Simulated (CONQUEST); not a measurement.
Molecular dynamics, with input and output: CdI$_{2}$ (part 3 of 4)

The same run, continued: CdI$_{2}$ (P1, 6 atoms in the cell); Kohn-Sham DFT of a periodic cell, LDA, PseudoDojo NC LDA, spin-polarised (CONQUEST 1.3); 5×4×3 k-mesh, fermi-dirac of 0.01 eV, collinear spins. The structure derives from an entry of the Crystallography Open Database.

Geometry of the input (Å; fractional positions):
```
4.2440  0.0000  0.0000
0.0000  6.8590  0.0000
0.0000  0.0000  7.3508
I  0.0023  0.7514  0.3328
I  0.5023  0.7514  0.8328
I  0.0032  0.2521  0.6641
I  0.5032  0.2521  0.1641
Cd 0.0047  0.9984  0.0013
Cd 0.5047  0.9984  0.5013
```

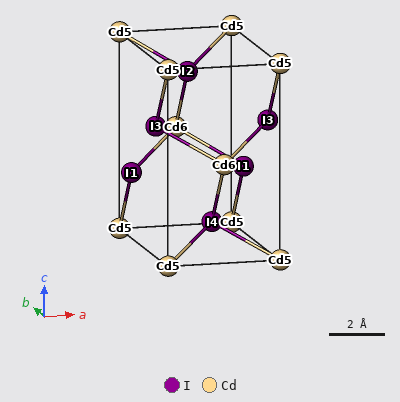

Fig. 1: The geometry at step 1 of the log (ball-and-stick view of the cell of the calculation, seen slightly off an axis; atoms are numbered from 1 in the order of the input).

## The program's output, continued
```
      Simulation cell dimensions:     4.2440 A  x     6.8590 A  x     7.3508 A

      Atomic coordinates (A )
         Atom         X         Y         Z  Species
            1    0.0274    9.6547    4.6707        1
            2    3.9936    9.6202   11.4029        2
            3    7.9852    3.2678    9.3718        1
            4    4.0817    3.2827    2.1344        2
            5    0.0160   12.9213    0.0506        3
            6    4.1148    0.2094    7.0602        3
    get_T_and_KE: KE:     0.014486 Ha
    get_T_and_KE: T:    508.282334 K
    get_P_and_stress:  P:    -0.055315 GPa
    get_P_and_stress: PV:     0.000000 Ha
    write_md_data: starting

    md_run: iteration    14
    integrate_pt: first call
    update_pos_and_box: starting

         ++++++ Ewald real-space energy:  0.349317998953E+02

         Ewald total energy: -0.180961403225E+03
      PulayMixSC: Starting Pulay mixing, A_up =  0.300 A_dn =  0.300
      PulayMixSC: Spin populations are to be relaxed.
          Harris-Foulkes Energy            :      -402.539582476503028 Ha
      PulayMixSC: Pulay iteration     1 residual:              0.12524E-04
          Harris-Foulkes Energy            :      -402.539580133096877 Ha
      PulayMixSC: Pulay iteration     2 residual:              0.55887E-05
      PulayMixSC: Reached SCF tolerance of  0.55887E-05 after      2 iterations
      | Number of electrons (u/d)=        34.000014       34.000014
      |* Harris-Foulkes energy   =      -402.539580133096877 Ha
      |* DFT total energy        =      -402.539579457236073 Ha

      force: Maximum force :        0.01935416(Ha/A ) on atom         6 in z direction
      force: Force Residual:        0.01563328 Ha/A
      force: Total stress:         -0.73924903     1.84276848    -0.41469585 GPa
      force: Average pressure:     -0.22960787 GPa

      get_E_and_F: Change in energy during last step of electronic optimisation:  0.23434E-05
    integrate_pt: second call

    MD step:     14 KE:         0.01410598 Ha IntEnergy:        -402.53958013 Ha TotalEnergy:        -402.52547415 Ha
    Ionic temperature       :    494.93139510 K
    Maximum force:               0.01935416 Ha/A
    Force Residual:              0.01563328 Ha/A
    Energy change:               0.00034461 Ha
    Conserved quantity H'   :   -402.52547415 Ha
    Components of conserved quantity
    Kinetic energy          :      0.01410598 Ha
    Potential energy        :   -402.53958013 Ha

      Simulation cell dimensions:     4.2440 A  x     6.8590 A  x     7.3508 A

      Atomic coordinates (A )
         Atom         X         Y         Z  Species
            1    0.0283    9.6488    4.6743        1
            2    3.9909    9.6110   11.3910        2
            3    7.9810    3.2688    9.3829        1
            4    4.0850    3.2840    2.1243        2
            5    0.0147   12.9187    0.0531        3
            6    4.1191    0.2262    7.0659        3
    get_T_and_KE: KE:     0.014106 Ha
    get_T_and_KE: T:    494.929705 K
    get_P_and_stress:  P:    -0.038006 GPa
    get_P_and_stress: PV:     0.000000 Ha
    write_md_data: starting

    md_run: iteration    15
    integrate_pt: first call
    update_pos_and_box: starting

         ++++++ Ewald real-space energy:  0.348818969895E+02

         Ewald total energy: -0.181061197167E+03
      PulayMixSC: Starting Pulay mixing, A_up =  0.300 A_dn =  0.300
      PulayMixSC: Spin populations are to be relaxed.
          Harris-Foulkes Energy            :      -402.539230045421618 Ha
      PulayMixSC: Pulay iteration     1 residual:              0.87286E-05
      PulayMixSC: reached SCF residual of  0.87286E-05 after      1 iterations
      | Number of electrons (u/d)=        34.000000       34.000000
      |* Harris-Foulkes energy   =      -402.539230045421618 Ha
      |* DFT total energy        =      -402.539224766879443 Ha

      force: Maximum force :        0.02106955(Ha/A ) on atom         6 in z direction
      force: Force Residual:        0.01713367 Ha/A
      force: Total stress:         -0.69247068     1.94054428    -0.34946699 GPa
      force: Average pressure:     -0.29953554 GPa

      get_E_and_F: Change in energy during last step of electronic optimisation: -0.40254E+03
    integrate_pt: second call

    MD step:     15 KE:         0.01371846 Ha IntEnergy:        -402.53923005 Ha TotalEnergy:        -402.52551159 Ha
    Ionic temperature       :    481.33444461 K
    Maximum force:               0.02106955 Ha/A
    Force Residual:              0.01713367 Ha/A
    Energy change:               0.00035009 Ha
    Conserved quantity H'   :   -402.52551159 Ha
    Components of conserved quantity
    Kinetic energy          :      0.01371846 Ha
    Potential energy        :   -402.53923005 Ha

      Simulation cell dimensions:     4.2440 A  x     6.8590 A  x     7.3508 A

      Atomic coordinates (A )
         Atom         X         Y         Z  Species
            1    0.0292    9.6431    4.6779        1
            2    3.9882    9.6020   11.3793        2
            3    7.9769    3.2700    9.3940        1
            4    4.0883    3.2853    2.1144        2
            5    0.0134   12.9159    0.0557        3
            6    4.1232    0.2428    7.0712        3
    get_T_and_KE: KE:     0.013718 Ha
    get_T_and_KE: T:    481.333026 K
    get_P_and_stress:  P:    -0.113197 GPa
    get_P_and_stress: PV:     0.000000 Ha
    write_md_data: starting

    md_run: iteration    16
    integrate_pt: first call
    update_pos_and_box: starting

         ++++++ Ewald real-space energy:  0.348317406861E+02

         Ewald total energy: -0.181161685945E+03
      PulayMixSC: Starting Pulay mixing, A_up =  0.300 A_dn =  0.300
      PulayMixSC: Spin populations are to be relaxed.
          Harris-Foulkes Energy            :      -402.538870421602837 Ha
      PulayMixSC: Pulay iteration     1 residual:              0.12016E-04
          Harris-Foulkes Energy            :      -402.538868218199923 Ha
      PulayMixSC: Pulay iteration     2 residual:              0.52776E-05
      PulayMixSC: Reached SCF tolerance of  0.52776E-05 after      2 iterations
      | Number of electrons (u/d)=        34.000013       34.000013
      |* Harris-Foulkes energy   =      -402.538868218199923 Ha
      |* DFT total energy        =      -402.538867611771138 Ha

      force: Maximum force :        0.02074592(Ha/A ) on atom         6 in z direction
      force: Force Residual:        0.01737956 Ha/A
      force: Total stress:         -0.72396557     1.90785354    -0.37709317 GPa
      force: Average pressure:     -0.26893160 GPa

      get_E_and_F: Change in energy during last step of electronic optimisation:  0.22034E-05
    integrate_pt: second call

    MD step:     16 KE:         0.01332385 Ha IntEnergy:        -402.53886822 Ha TotalEnergy:        -402.52554437 Ha
    Ionic temperature       :    467.48887257 K
    Maximum force:               0.02074592 Ha/A
    Force Residual:              0.01737956 Ha/A
    Energy change:               0.00036183 Ha
    Conserved quantity H'   :   -402.52554437 Ha
    Components of conserved quantity
    Kinetic energy          :      0.01332385 Ha
    Potential energy        :   -402.53886822 Ha

      Simulation cell dimensions:     4.2440 A  x     6.8590 A  x     7.3508 A

      Atomic coordinates (A )
         Atom         X         Y         Z  Species
            1    0.0301    9.6376    4.6814        1
            2    3.9855    9.5929   11.3677        2
            3    7.9730    3.2714    9.4050        1
            4    4.0916    3.2867    2.1047        2
            5    0.0122   12.9128    0.0582        3
            6    4.1271    0.2591    7.0762        3
    get_T_and_KE: KE:     0.013324 Ha
    get_T_and_KE: T:    467.487597 K
    get_P_and_stress:  P:    -0.087953 GPa
    get_P_and_stress: PV:     0.000000 Ha
    write_md_data: starting

    md_run: iteration    17
    integrate_pt: first call
    update_pos_and_box: starting

         ++++++ Ewald real-space energy:  0.347812879745E+02

         Ewald total energy: -0.181262909944E+03
      PulayMixSC: Starting Pulay mixing, A_up =  0.300 A_dn =  0.300
      PulayMixSC: Spin populations are to be relaxed.
          Harris-Foulkes Energy            :      -402.538505712342101 Ha
      PulayMixSC: Pulay iteration     1 residual:              0.83670E-05
      PulayMixSC: reached SCF residual of  0.83670E-05 after      1 iterations
      | Number of electrons (u/d)=        34.000000       34.000000
      |* Harris-Foulkes energy   =      -402.538505712342101 Ha
      |* DFT total energy        =      -402.538501001279997 Ha

      force: Maximum force :        0.02220796(Ha/A ) on atom         6 in z direction
      force: Force Residual:        0.01883616 Ha/A
      force: Total stress:         -0.72336470     1.98491762    -0.32089742 GPa
      force: Average pressure:     -0.31355183 GPa

      get_E_and_F: Change in energy during last step of electronic optimisation: -0.40254E+03
    integrate_pt: second call

    MD step:     17 KE:         0.01292479 Ha IntEnergy:        -402.53850571 Ha TotalEnergy:        -402.52558092 Ha
    Ionic temperature       :    453.48726220 K
    Maximum force:               0.02220796 Ha/A
    Force Residual:              0.01883616 Ha/A
    Energy change:               0.00036251 Ha
    Conserved quantity H'   :   -402.52558092 Ha
    Components of conserved quantity
    Kinetic energy          :      0.01292479 Ha
    Potential energy        :   -402.53850571 Ha

      Simulation cell dimensions:     4.2440 A  x     6.8590 A  x     7.3508 A

      Atomic coordinates (A )
         Atom         X         Y         Z  Species
            1    0.0311    9.6322    4.6849        1
            2    3.9828    9.5840   11.3563        2
            3    7.9692    3.2730    9.4160        1
            4    4.0948    3.2881    2.0953        2
            5    0.0111   12.9093    0.0608        3
            6    4.1308    0.2753    7.0808        3
    get_T_and_KE: KE:     0.012925 Ha
    get_T_and_KE: T:    453.486011 K
    get_P_and_stress:  P:    -0.137994 GPa
    get_P_and_stress: PV:     0.000000 Ha
    write_md_data: starting

    md_run: iteration    18
    integrate_pt: first call
    update_pos_and_box: starting

         ++++++ Ewald real-space energy:  0.347304244664E+02

         Ewald total energy: -0.181365019280E+03
      PulayMixSC: Starting Pulay mixing, A_up =  0.300 A_dn =  0.300
      PulayMixSC: Spin populations are to be relaxed.
          Harris-Foulkes Energy            :      -402.538136197013159 Ha
      PulayMixSC: Pulay iteration     1 residual:              0.11380E-04
          Harris-Foulkes Energy            :      -402.538134183032525 Ha
      PulayMixSC: Pulay iteration     2 residual:              0.49384E-05
      PulayMixSC: Reached SCF tolerance of  0.49384E-05 after      2 iterations
      | Number of electrons (u/d)=        34.000013       34.000013
      |* Harris-Foulkes energy   =      -402.538134183032525 Ha
      |* DFT total energy        =      -402.538133650596535 Ha

      force: Maximum force :        0.02181255(Ha/A ) on atom         6 in z direction
      force: Force Residual:        0.01905949 Ha/A
      force: Total stress:         -0.74820355     1.96453528    -0.34556680 GPa
      force: Average pressure:     -0.29025498 GPa

      get_E_and_F: Change in energy during last step of electronic optimisation:  0.20140E-05
    integrate_pt: second call

    MD step:     18 KE:         0.01252255 Ha IntEnergy:        -402.53813418 Ha TotalEnergy:        -402.52561164 Ha
    Ionic temperature       :    439.37393686 K
    Maximum force:               0.02181255 Ha/A
    Force Residual:              0.01905949 Ha/A
    Energy change:               0.00037153 Ha
    Conserved quantity H'   :   -402.52561164 Ha
    Components of conserved quantity
    Kinetic energy          :      0.01252255 Ha
    Potential energy        :   -402.53813418 Ha

      Simulation cell dimensions:     4.2440 A  x     6.8590 A  x     7.3508 A

      Atomic coordinates (A )
         Atom         X         Y         Z  Species
            1    0.0322    9.6271    4.6883        1
            2    3.9801    9.5751   11.3451        2
            3    7.9656    3.2748    9.4269        1
            4    4.0980    3.2895    2.0860        2
            5    0.0101   12.9056    0.0635        3
            6    4.1342    0.2911    7.0850        3
    get_T_and_KE: KE:     0.012523 Ha
    get_T_and_KE: T:    439.372669 K
    get_P_and_stress:  P:    -0.120161 GPa
    get_P_and_stress: PV:     0.000000 Ha
    write_md_data: starting

    md_run: iteration    19
    integrate_pt: first call
    update_pos_and_box: starting

         ++++++ Ewald real-space energy:  0.346791329708E+02

         Ewald total energy: -0.181468007428E+03
      PulayMixSC: Starting Pulay mixing, A_up =  0.300 A_dn =  0.300
      PulayMixSC: Spin populations are to be relaxed.
          Harris-Foulkes Energy            :      -402.537762640829953 Ha
      PulayMixSC: Pulay iteration     1 residual:              0.79541E-05
      PulayMixSC: reached SCF residual of  0.79541E-05 after      1 iterations
      | Number of electrons (u/d)=        34.000000       34.000000
      |* Harris-Foulkes energy   =      -402.537762640829953 Ha
      |* DFT total energy        =      -402.537758558574126 Ha

      force: Maximum force :        0.02307882(Ha/A ) on atom         6 in z direction
      force: Force Residual:        0.02040986 Ha/A
      force: Total stress:         -0.71597362     2.07149823    -0.27598484 GPa
      force: Average pressure:     -0.35984659 GPa

      get_E_and_F: Change in energy during last step of electronic optimisation: -0.40254E+03
    integrate_pt: second call

    MD step:     19 KE:         0.01211810 Ha IntEnergy:        -402.53776264 Ha TotalEnergy:        -402.52564454 Ha
    Ionic temperature       :    425.18312153 K
    Maximum force:               0.02307882 Ha/A
    Force Residual:              0.02040986 Ha/A
    Energy change:               0.00037154 Ha
    Conserved quantity H'   :   -402.52564454 Ha
    Components of conserved quantity
    Kinetic energy          :      0.01211810 Ha
    Potential energy        :   -402.53776264 Ha

      Simulation cell dimensions:     4.2440 A  x     6.8590 A  x     7.3508 A

      Atomic coordinates (A )
         Atom         X         Y         Z  Species
            1    0.0332    9.6222    4.6917        1
            2    3.9774    9.5663   11.3340        2
            3    7.9621    3.2769    9.4377        1
            4    4.1011    3.2909    2.0770        2
            5    0.0091   12.9015    0.0661        3
            6    4.1374    0.3067    7.0889        3
    get_T_and_KE: KE:     0.012118 Ha
    get_T_and_KE: T:    425.181974 K
    get_P_and_stress:  P:    -0.195246 GPa
    get_P_and_stress: PV:     0.000000 Ha
    write_md_data: starting

    md_run: iteration    20
    integrate_pt: first call
    update_pos_and_box: starting

         ++++++ Ewald real-space energy:  0.346273315877E+02

         Ewald total energy: -0.181571966042E+03
      PulayMixSC: Starting Pulay mixing, A_up =  0.300 A_dn =  0.300
      PulayMixSC: Spin populations are to be relaxed.
          Harris-Foulkes Energy            :      -402.537388470405403 Ha
      PulayMixSC: Pulay iteration     1 residual:              0.10610E-04
          Harris-Foulkes Energy            :      -402.537386690344704 Ha
      PulayMixSC: Pulay iteration     2 residual:              0.45717E-05
      PulayMixSC: Reached SCF tolerance of  0.45717E-05 after      2 iterations
      | Number of electrons (u/d)=        34.000013       34.000013
      |* Harris-Foulkes energy   =      -402.537386690344704 Ha
      |* DFT total energy        =      -402.537386233388929 Ha

      force: Maximum force :        0.02275717(Ha/A ) on atom         6 in z direction
      force: Force Residual:        0.02057845 Ha/A
      force: Total stress:         -0.76340871     2.03900041    -0.31650910 GPa
      force: Average pressure:     -0.31969420 GPa

      get_E_and_F: Change in energy during last step of electronic optimisation:  0.17801E-05
    integrate_pt: second call

    MD step:     20 KE:         0.01171454 Ha IntEnergy:        -402.53738669 Ha TotalEnergy:        -402.52567215 Ha
    Ionic temperature       :    411.02386906 K
    Maximum force:               0.02275717 Ha/A
    Force Residual:              0.02057845 Ha/A
    Energy change:               0.00037595 Ha
    Conserved quantity H'   :   -402.52567215 Ha
    Components of conserved quantity
    Kinetic energy          :      0.01171454 Ha
    Potential energy        :   -402.53738669 Ha

      Simulation cell dimensions:     4.2440 A  x     6.8590 A  x     7.3508 A

      Atomic coordinates (A )
         Atom         X         Y         Z  Species
            1    0.0344    9.6176    4.6951        1
            2    3.9747    9.5576   11.3232        2
            3    7.9588    3.2792    9.4485        1
            4    4.1041    3.2923    2.0683        2
            5    0.0082   12.8970    0.0688        3
            6    4.1404    0.3220    7.0924        3
    get_T_and_KE: KE:     0.011715 Ha
    get_T_and_KE: T:    411.022733 K
    get_P_and_stress:  P:    -0.160575 GPa
    get_P_and_stress: PV:     0.000000 Ha
    write_md_data: starting

    BIBLIOGRAPHY: Please consider citing the following references in the conquest.bib file

    CONQUEST:         Bowler2002pt, Miyazaki2004, Nakata2020
    Basis:            Bowler2019
    DM:               Bowler:2006xr
    Pseudopotentials: Hamann2013, Bowler2019
    MD:               Arita2014,
    XC references from LibXC:
      P. A. M. Dirac.,  Math. Proc. Cambridge Philos. Soc. 26, 376 (1930)
```

## File coords.dat
```
    4.2440000000     0.0000000000     0.0000000000
    0.0000000000     6.8590000000     0.0000000000
    0.0000000000     0.0000000000     7.3508236270
6
  0.0022905000   0.7513840000   0.3328075000 1 T T T
  0.5022905000   0.7513840000   0.8328075000 2 T T T
  0.0032395000   0.2520730000   0.6640845000 1 T T T
  0.5032395000   0.2520730000   0.1640845000 2 T T T
  0.0046655000   0.9983860000   0.0012615000 3 T T T
  0.5046655000   0.9983860000   0.5012615000 3 T T T
```

## File coord_next.dat
```
      8.01999767644302253      0.00000000000000000      0.00000000000000000
      0.00000000000000000     12.96163149451524355      0.00000000000000000
      0.00000000000000000      0.00000000000000000     13.89104345157456777
       6
      0.00428404710569043      0.74200459013538644      0.33799480103058083     1  T  T  T
      0.49559986651076432      0.73738013988650075      0.81514076537773528     2  T  T  T
      0.99236690711471531      0.25299284855380361      0.68018354884652354     1  T  T  T
      0.51173922567260943      0.25400386540218817      0.14889474311680079     2  T  T  T
      0.00102616928461243      0.99501534351636811      0.00495355885759752     3  T  T  T
      0.51626052973820657      0.02483926519375178      0.51057095987464807     3  T  T  T
```

## Trajectory as extended XYZ (Å, eV, eV/Å), 21 frames, from step=0 to step=20
```
6
Lattice="4.2440 0.0000 0.0000 0.0000 6.8590 0.0000 0.0000 0.0000 7.3508" Properties=species:S:1:pos:R:3:forces:R:3 step=0 time_fs=0.0 energy=-10953.72437 temperature=600.0 pressure_GPa=0.23
I     0.0097    5.1537    2.4464    0.0101  -0.1594   0.0261
I     2.1317    5.1537    6.1218    0.0101  -0.1594   0.0261
I     0.0137    1.7290    4.8816   -0.0005   0.0288   0.0483
I     2.1357    1.7290    1.2062   -0.0005   0.0288   0.0483
Cd    0.0198    6.8479    0.0093   -0.0004   0.1317  -0.0610
Cd    2.1418    6.8479    3.6847   -0.0004   0.1317  -0.0610
6
Lattice="4.2440 0.0000 0.0000 0.0000 6.8590 0.0000 0.0000 0.0000 7.3508" Properties=species:S:1:pos:R:3:forces:R:3 step=1 time_fs=2.0 energy=-10953.72582 temperature=600.8 pressure_GPa=0.37
I     0.0100    5.1503    2.4484   -0.0004  -0.1730  -0.0375
I     2.1303    5.1490    6.1148    0.0132  -0.1742   0.0448
I     0.0112    1.7287    4.8876   -0.0153   0.0072  -0.0091
I     2.1376    1.7295    1.1999    0.0109   0.0163   0.0720
Cd    0.0188    6.8473    0.0107    0.0295   0.0290  -0.0939
Cd    2.1448    6.8574    3.6892   -0.0971   0.0193  -0.2297
```

Launch command: `Conquest`.
